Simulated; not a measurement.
## Two runs on Ta2N

System: Ta2N (P3m1, 3 atoms in the cell).
Method of run A: DFT PBE, scalar-relativistic, plane waves, PAW, no spin polarisation.

The structure derives from a Materials Project entry. Text and figures count atoms from 1; the logs count them from 0 in places.

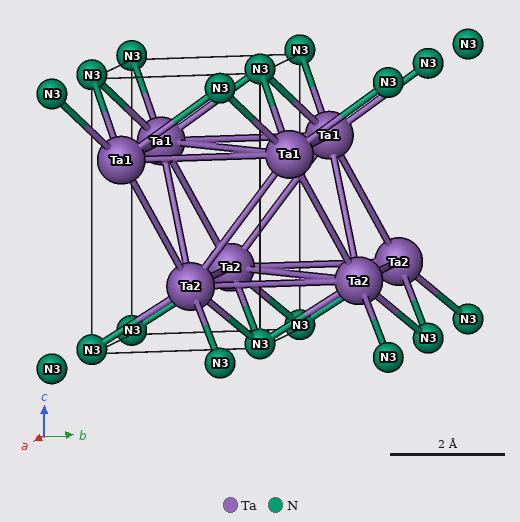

The input geometry (ball-and-stick view of the cell of the calculation, repeated 2 × 2 × 1, seen slightly off an axis; atoms are numbered from 1 in the order of the input). An atom can appear more than once, as a periodic image.

Input file, run A:
```yaml
crystal:
  lattice:
    - [3.1011400556, 0.0, 0.0]
    - [-1.5505700278, 2.6856660688, 0.0]
    - [0.0, 0.0, 4.8818900623]
  atoms:
    - { symbol: Ta, position: [0.6666666667, 0.3333333333, 0.7443104185] }
    - { symbol: Ta, position: [0.3333333333, 0.6666666667, 0.2545003541] }
    - { symbol: "N", position: [0.0, 0.0, 0.0153629023] }
basis:
  ecutwfc: 420
kpoints:
  mp_grid: { grid: [18, 18, 10] }
hamiltonian:
  xc: pbe
scf:
  occupations: { method: gaussian, width: 0.15 }
output:
  forces: true
  stress: true
  eigenvalues: true
```

Launched with:
```bash
dft run input.yaml --threads 2 --pin off --max-ram 5120MiB --backend cpu --events-out ev --progress --plain --runs-dir out
```

Hardware: 2 threads of Intel Xeon @ 2.90GHz (Ice Lake), 192 GiB of memory available, shared host.

Output, shortened to warnings, some set-up lines, iterations and results (run A):
```
Basis set: ecut = 420 eV, 773 PW (Γ), exchange–correlation on 48×48×72 points (8 copies of the dense FFT grid, shifted against one another)
Symmetry: 6 space group operations
k-points: 330 of 3240 (time reversal used)
Initial density: superposition of atomic densities (neutral atoms: chi_scale 0, normalization atom), corrected by the library's trained network
[...]
SCF iter   1: F=—  HF=-20250.878521 eV  |F-HF|=—  |Δ(HF+E_count)|=         —  Δρ=5.27e-3  dr2=1.20e-2  ethr=1.77e-3  ⟨swp⟩=5.0  Hψ=28973  notcnv=0
SCF iter   2: F=—  HF=-20250.876984 eV  |F-HF|=—  |Δ(HF+E_count)|=   1.54e-3  Δρ=3.28e-3  dr2=4.87e-3  ethr=3.88e-5  ⟨swp⟩=1.0  Hψ=9240  notcnv=0
SCF iter   3: F=—  HF=-20250.876239 eV  |F-HF|=—  |Δ(HF+E_count)|=   7.45e-4  Δρ=7.19e-4  dr2=3.90e-4  ethr=1.57e-5  ⟨swp⟩=2.0  Hψ=7741  notcnv=0
SCF iter   4: F=—  HF=-20250.876162 eV  |F-HF|=—  |Δ(HF+E_count)|=   7.68e-5  Δρ=2.67e-4  dr2=2.23e-5  ethr=1.26e-6  ⟨swp⟩=2.0  Hψ=8906  notcnv=0
SCF iter   5: F=—  HF=-20250.876147 eV  |F-HF|=—  |Δ(HF+E_count)|=   1.50e-5  Δρ=6.73e-5  dr2=3.10e-6  ethr=7.21e-8  ⟨swp⟩=2.0  Hψ=9020  notcnv=0
SCF iter   6: F=—  HF=-20250.876147 eV  |F-HF|=—  |Δ(HF+E_count)|=   3.95e-7  Δρ=2.14e-5  dr2=1.86e-7  ethr=1.00e-8  ⟨swp⟩=2.0  Hψ=8437  notcnv=0
SCF iter   7: F=-20250.876147 eV  HF=-20250.876147 eV  |F-HF|=6.42e-9  |Δ(HF+E_count)|=   1.20e-8  Δρ=5.04e-6  dr2=1.35e-8  ethr=3.23e-10  ⟨swp⟩=5.0  Hψ=22158  notcnv=0
SCF 1 converged in 7 iterations: F = -20250.876147 eV  dr2 = 1.35e-8
SCF converged after 7 iterations
Free energy (F): -20250.876147 eV
Harris-Foulkes:  -20250.876147 eV  (|F-HF|=6.42e-9)
Internal energy: -20250.861957 eV  (E = F + TS)
E sigma→0 (E₀):  -20250.869052 eV
Entropy (-TS):   -0.014190 eV (-4.730 meV/atom)
Fermi energy:    19.691587 eV
--- Per-component energies (eV) ---
  E_band       = -177.063204
  E_kinetic    = 864.610892
  E_local      = -1243.358075  (includes V_loc(G=0)·N_el)
  E_nonlocal   = 73.623568
  E_hartree    = 429.794050
  E_xc         = -498.187583
  E_vxc        = -486.112452  (∫ρ·V_xc dr)
  E_paw        = -16920.639942  (= ΣΔE_a)
  E_vpaw       = -245.415597  (= ΣTr[D̂ρ^β])
  E_aug_tail   = 0.000397  (compensation charges beyond the density's cutoff)
  E_ewald      = -2956.705264
  E_smearing   = -0.014190  (= −TS)
  E_closure    = 0.000000  (closes the sum)
  Σ components = -20250.876147   (vs F -20250.876147, Δ=0.00e0)
--- Forces (eV/Å), atoms counted from 1 ---
  atom   1  Ta     0.00000000    -0.00000000     0.56066625
  atom   2  Ta     0.00000000     0.00000000     0.59062592
  atom   3  N     -0.00000000    -0.00000000    -1.15135306
  max |Σ_I F_I| component: 6.09e-5 eV/Å
--- Stress (GPa, compression-positive) ---
        0.748419      -0.000000      -0.000000
       -0.000000       0.748419      -0.000000
       -0.000000      -0.000000       0.198162
  P = ⅓ Tr σ = 0.5650 GPa (5.650 kbar)
```

The input of run B differs as follows (lines with − go, lines with + come):
```diff
+  convergence: { dr2_threshold: 1.0e-14 }
+  max_iter: 80
```

Predict how the results change.

Both reach the same energy, so the change doesn't alter the result. The SCF takes 12 iterations against 7.

Output, shortened to warnings, some set-up lines, iterations and results (run B):
```
Basis set: ecut = 420 eV, 773 PW (Γ), exchange–correlation on 48×48×72 points (8 copies of the dense FFT grid, shifted against one another)
Symmetry: 6 space group operations
k-points: 330 of 3240 (time reversal used)
Initial density: superposition of atomic densities (neutral atoms: chi_scale 0, normalization atom), corrected by the library's trained network
[...]
SCF iter   1: F=—  HF=-20250.878521 eV  |F-HF|=—  |Δ(HF+E_count)|=         —  Δρ=5.27e-3  dr2=1.20e-2  ethr=1.77e-3  ⟨swp⟩=5.0  Hψ=28973  notcnv=0
SCF iter   2: F=—  HF=-20250.876984 eV  |F-HF|=—  |Δ(HF+E_count)|=   1.54e-3  Δρ=3.28e-3  dr2=4.87e-3  ethr=3.88e-5  ⟨swp⟩=1.0  Hψ=9240  notcnv=0
SCF iter   3: F=—  HF=-20250.876239 eV  |F-HF|=—  |Δ(HF+E_count)|=   7.45e-4  Δρ=7.19e-4  dr2=3.90e-4  ethr=1.57e-5  ⟨swp⟩=2.0  Hψ=7741  notcnv=0
SCF iter   4: F=—  HF=-20250.876162 eV  |F-HF|=—  |Δ(HF+E_count)|=   7.68e-5  Δρ=2.67e-4  dr2=2.23e-5  ethr=1.26e-6  ⟨swp⟩=2.0  Hψ=8906  notcnv=0
SCF iter   5: F=—  HF=-20250.876147 eV  |F-HF|=—  |Δ(HF+E_count)|=   1.56e-5  Δρ=6.73e-5  dr2=3.10e-6  ethr=7.21e-8  ⟨swp⟩=2.0  Hψ=9020  notcnv=0
SCF iter   6: F=—  HF=-20250.876147 eV  |F-HF|=—  |Δ(HF+E_count)|=   1.81e-7  Δρ=2.14e-5  dr2=1.86e-7  ethr=1.00e-8  ⟨swp⟩=2.0  Hψ=8442  notcnv=0
SCF iter   7: F=—  HF=-20250.876147 eV  |F-HF|=—  |Δ(HF+E_count)|=   1.19e-8  Δρ=5.05e-6  dr2=1.37e-8  ethr=5.99e-10  ⟨swp⟩=2.0  Hψ=8281  notcnv=0
SCF iter   8: F=—  HF=-20250.876147 eV  |F-HF|=—  |Δ(HF+E_count)|=   1.69e-9  Δρ=1.21e-6  dr2=5.95e-10  ethr=4.42e-11  ⟨swp⟩=2.0  Hψ=8470  notcnv=0
SCF iter   9: F=—  HF=-20250.876147 eV  |F-HF|=—  |Δ(HF+E_count)|=  1.16e-10  Δρ=2.48e-7  dr2=2.09e-11  ethr=1.92e-12  ⟨swp⟩=2.0  Hψ=8566  notcnv=0
SCF iter  10: F=—  HF=-20250.876147 eV  |F-HF|=—  |Δ(HF+E_count)|=  1.46e-11  Δρ=3.54e-8  dr2=3.75e-13  ethr=6.73e-14 (applied; sched 1.00e-12)  ⟨swp⟩=2.8  Hψ=11358  notcnv=0 …
SCF iter  11: F=—  HF=-20250.876147 eV  |F-HF|=—  |Δ(HF+E_count)|=    0.00e0  Δρ=5.95e-9  dr2=1.19e-14  ethr=1.21e-15 (applied; sched 1.00e-12)  ⟨swp⟩=2.6  Hψ=10701  notcnv=0 …
SCF iter  12: F=-20250.876147 eV  HF=-20250.876147 eV  |F-HF|=1.09e-11  |Δ(HF+E_count)|=  7.28e-12  Δρ=1.57e-9  dr2=8.90e-16  ethr=1.00e-12  ⟨swp⟩=4.4  Hψ=18269  notcnv=0
SCF 1 converged in 12 iterations: F = -20250.876147 eV  dr2 = 8.90e-16
SCF converged after 12 iterations
Free energy (F): -20250.876147 eV
Harris-Foulkes:  -20250.876147 eV  (|F-HF|=1.09e-11)
Internal energy: -20250.861957 eV  (E = F + TS)
E sigma→0 (E₀):  -20250.869052 eV
Entropy (-TS):   -0.014190 eV (-4.730 meV/atom)
Fermi energy:    19.691582 eV
--- Per-component energies (eV) ---
  E_band       = -177.063395
  E_kinetic    = 864.610998
  E_local      = -1243.357942  (includes V_loc(G=0)·N_el)
  E_nonlocal   = 73.623563
  E_hartree    = 429.793862
  E_xc         = -498.187603
  E_vxc        = -486.112470  (∫ρ·V_xc dr)
  E_paw        = -16920.639968  (= ΣΔE_a)
  E_vpaw       = -245.415663  (= ΣTr[D̂ρ^β])
  E_aug_tail   = 0.000397  (compensation charges beyond the density's cutoff)
  E_ewald      = -2956.705264
  E_smearing   = -0.014190  (= −TS)
  E_closure    = -0.000000  (closes the sum)
  Σ components = -20250.876147   (vs F -20250.876147, Δ=0.00e0)
--- Forces (eV/Å), atoms counted from 1 ---
  atom   1  Ta     0.00000000    -0.00000000     0.56061259
  atom   2  Ta     0.00000000     0.00000000     0.59070446
  atom   3  N     -0.00000000    -0.00000000    -1.15131707
  max |Σ_I F_I| component: 1.75e-8 eV/Å
--- Stress (GPa, compression-positive) ---
        0.748440       0.000000      -0.000000
        0.000000       0.748440      -0.000000
       -0.000000      -0.000000       0.198279
  P = ⅓ Tr σ = 0.5651 GPa (5.651 kbar)
```

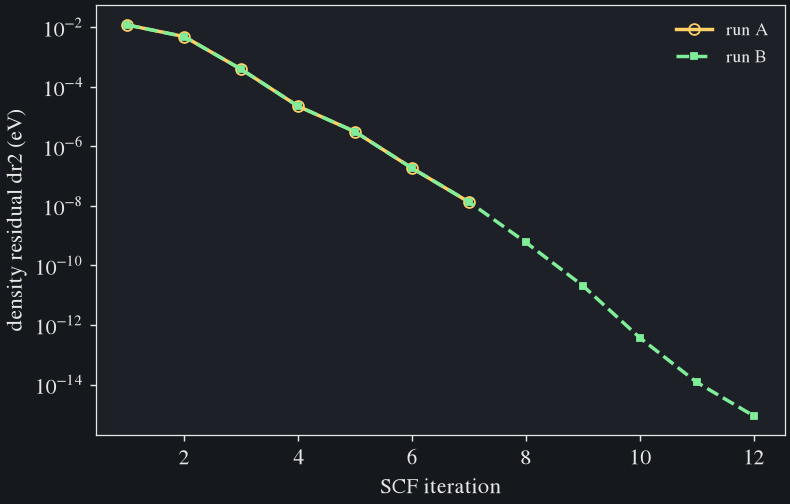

Convergence of the two runs: density residual dr2 against the SCF iteration. Run A takes 7 iterations in all, and run B takes 12.

The two runs side by side:

```tsv
quantity	run A	run B
outcome	converged	converged
free energy per atom (eV)	−6750.2920	−6750.2920
energy per atom, smearing taken to zero (eV)	−6750.2897	−6750.2897
gap on the mesh (eV)	0.00	0.00
pressure (GPa)	0.56	0.57
largest force (eV/Å)	1.151	1.151
SCF iterations	7	12
irreducible k-points	330	330
plane waves at Γ	773	773
wall time (shared host)	9.2 s	13 s
```

For run A: Spin–orbit coupling is left out, which matters for Ta. The cell holds an odd number of electrons but the run has no spin polarisation. For run B: This input holds a deliberate fault: an extremely tight threshold (`scf.convergence.dr2_threshold`). The threshold was met all the same, at the cost of more iterations.
